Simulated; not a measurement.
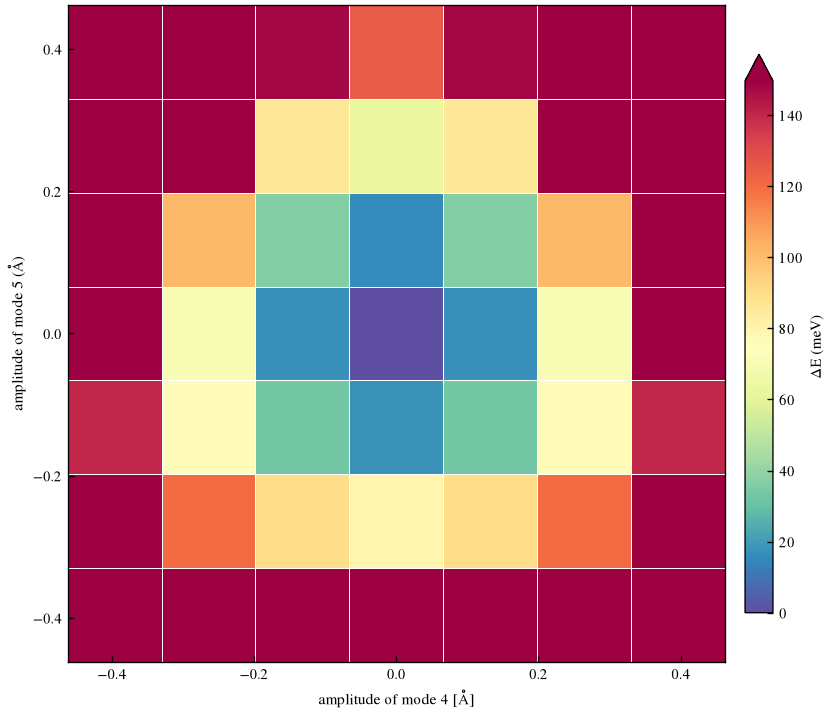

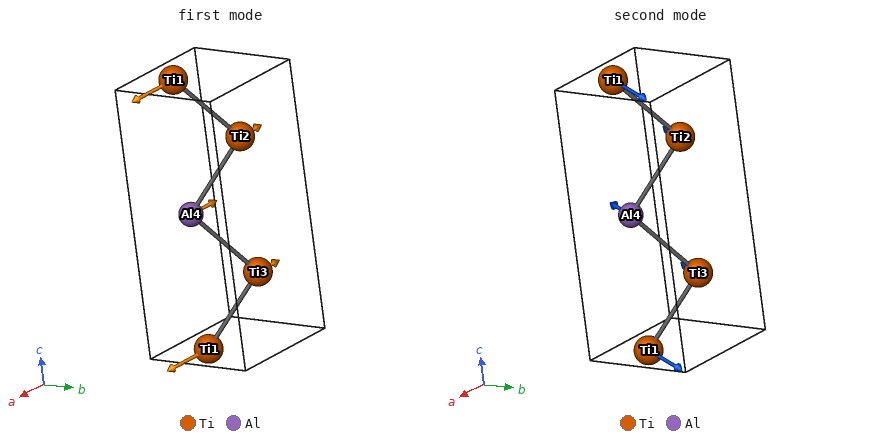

Energy landscape of Ti3Al (P-6m2, No. 187; 4 atoms in the cell). The energy is mapped over two normal modes frozen in (zone-centre modes of the 4-atom cell of this scan). First axis: amplitude of mode 4 (88 cm⁻¹), largest displacement. Second axis: amplitude of mode 5 (88 cm⁻¹), largest displacement. Nothing is relaxed (the cell and all other modes fixed). The scan uses a 7 × 7 grid; 28 points were computed and 21 follow by symmetry. Points are written as (first, second). All energies are given in meV per cell relative to the lowest grid point. All numbers below come from an electronic-structure code, DFT LDA, scalar-relativistic, plane waves, PAW. Settings: cutoff 520 eV, k-mesh 15×15×6 in the order of the run's cell vectors, gaussian smearing 0.15 eV, no spin polarisation.

The picture shows one coloured cell a grid point, one colour for all values above the top of the scale. The second picture is the structure at the lowest point

Question: What does the map say about the system?

Answer: The lowest grid point is at (0.000 Å, 0.000 Å). No other kind of well shows on this grid. The highest grid point, (−0.396 Å, 0.396 Å), lies 368 meV above the lowest.

Grid values (meV):

```csv
"second ↓, first →",−0.396,−0.264,−0.132,0.000,0.132,0.264,0.396
0.396,368,225,147,125,147,225,368
0.264,291,160,86,62,86,160,291
0.132,209,102,37,16,37,102,209
0.000,154,70,17,0,17,70,154
−0.132,140,77,33,18,33,77,140
−0.264,161,120,90,80,90,120,161
−0.396,203,199,196,195,196,199,203
```

The input of one point:

```yaml
crystal:
  lattice:
    - [2.8609400907, 0.0, 0.0]
    - [-1.4304700453, 2.4776467973, 0.0]
    - [0.0, 0.0, 9.0513401041]
  atoms:
    - { symbol: Ti, position: [0.6666666667, 0.3333333333, 0.0] }
    - { symbol: Ti, position: [0.3333333333, 0.6666666667, 0.751522362] }
    - { symbol: Ti, position: [0.3333333333, 0.6666666667, 0.248477638] }
    - { symbol: Al, position: [0.6666666667, 0.3333333333, 0.5] }
basis:
  ecutwfc: 520.0
kpoints:
  mp_grid: { grid: [15, 15, 6] }
hamiltonian:
  xc: lda
  pseudopotentials: { kind: paw, paw: { folder: soft_1 } }
scf:
  occupations: { method: gaussian, width: 0.15 }
output:
  forces: true
  stress: true
  eigenvalues: true
```

Each point was launched as `dft run input.yaml --threads 2 --pin off --max-ram 4096MiB --backend cpu --events-out ev --progress --plain --runs-dir out`. Time for the 28 points that were run: 35 min on 2 threads of Arm Neoverse N1, on a shared host.
